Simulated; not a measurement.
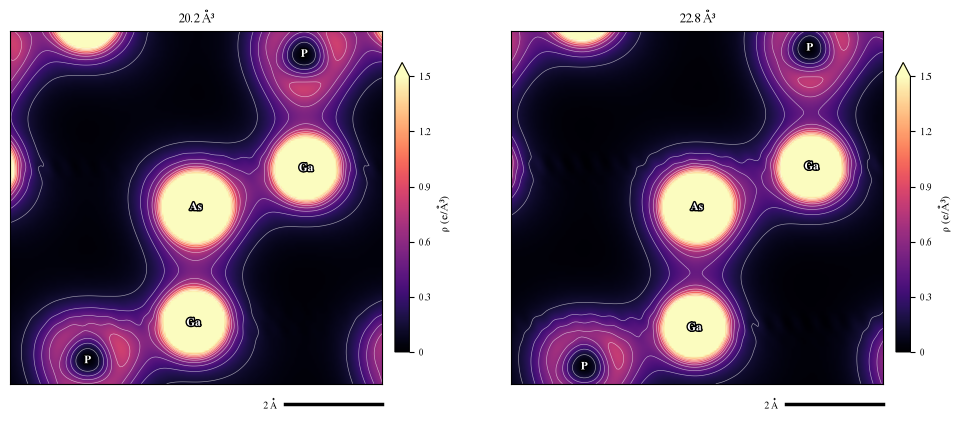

Ga$_{2}$AsP. The valence charge density (pseudo) of cells scaled evenly to different volumes (given per atom above each panel), on the (101̄) plane of each (indices in the axes of the cell below), at one length scale and on one colour scale.

A structure from a database of computed crystals, not necessarily the ambient phase.

Theory: Kohn-Sham DFT of a periodic cell, PBEsol, built-in PAW.

In a PAW calculation such maps are meaningful between the atoms, not at the nuclei.

The largest cell:

```
As Ga P
1.0
     4.00730    0.00000    0.00000
    -2.00365    1.15681    6.54313
     2.00365   -3.47042    0.00000
As Ga P
1 2 1
Cartesian
  4.0073 -2.3136 4.0908
  2.0037 -1.1568 3.2227
  0.0000 0.0000 0.0480
  2.0037 -1.1568 0.8175
```

| volume (Å³/atom) | Ga–P contact in the plane (Å) | ρ at its midpoint (e/Å³) | pressure (GPa) | gap on the mesh (eV) | 
| --- | --- | --- | --- | --- |
| 20.17 | 2.311 | 0.589 | 4.9 | 1.20 | 
| 21.03 | 2.343 | ? | ? | ? | 
| 22.75 | 2.405 | 0.505 | −4.2 | 0.51 | 

Question: What values belong in the row with question marks?

Answer: Over the known rows ln ρ falls by 1.64 per Å of Ga–P distance (the line through the two), which gives 0.559 e/Å³ at 2.343 Å; the calculation gives 0.560 e/Å³. For the pressure, a straight line in volume between the neighbouring rows gives 1.9 GPa; the calculation gives 1.2, lower because pressure rises ever faster on compression. For the gap on the mesh, a straight line in volume between the neighbouring rows gives 0.97 eV; the calculation gives 1.06.

Time and hardware: 3 timed runs behind this (PBEsol single point; inputs of 4 atoms) took 12 to 13 s of wall time each, on one thread of Intel Xeon at 2.3 GHz. Launch command: `dft run input.yaml --threads 1 --pin off --max-ram 3584MiB --backend cpu --events-out ev --progress --plain --runs-dir out`. The hosts were shared, so the times are rough. The program was a development build.
